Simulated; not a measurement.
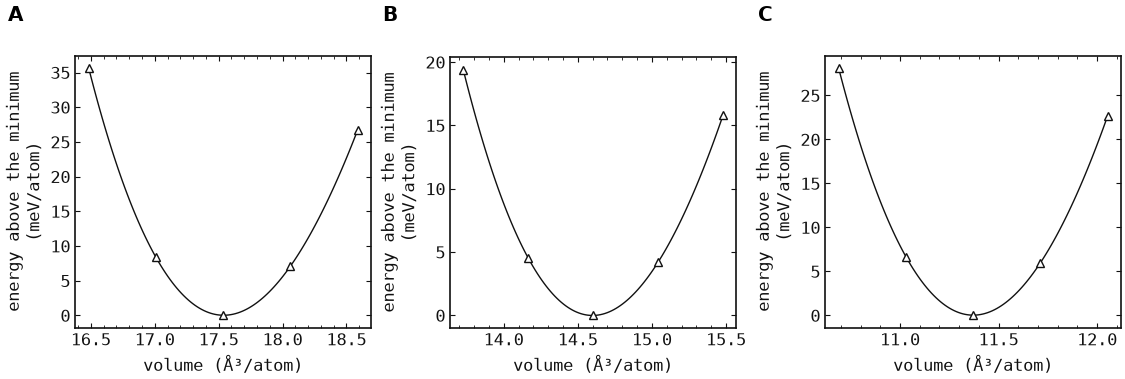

Each panel shows the energy above the minimum against volume for one of these solids: Al₃Cu, P4/mmm (No. 123); Au, Fm-3m (No. 225); GaN, P6_3mc (No. 186).

Method: third-order Birch-Murnaghan fit to density functional energies at scaled volumes of the given relaxed cell, shape and atoms relaxed at each volume; energies count from the fitted minimum; plane waves with PAW datasets, Γ-centred k mesh. Level: r2SCAN, no spin polarisation.

> Match the panels to the solids.

A is Au (energy above the minimum from 0.0 meV/atom to 35.6 meV/atom, V0 17.54 Å³/atom, B0 156 GPa); B is Al₃Cu (energy above the minimum from 0.0 meV/atom to 19.4 meV/atom, V0 14.6 Å³/atom, B0 106 GPa); C is GaN (energy above the minimum from 0.0 meV/atom to 28.1 meV/atom, V0 11.37 Å³/atom, B0 197 GPa).

Cost: 15 of the runs behind this needed 9.9 s to 1.8 min of wall time each (median 35 s), on one thread of AMD EPYC 7R43 (Zen 3) or AMD EPYC 9R45 (Zen 5). The hosts were shared, and the program was a development build.
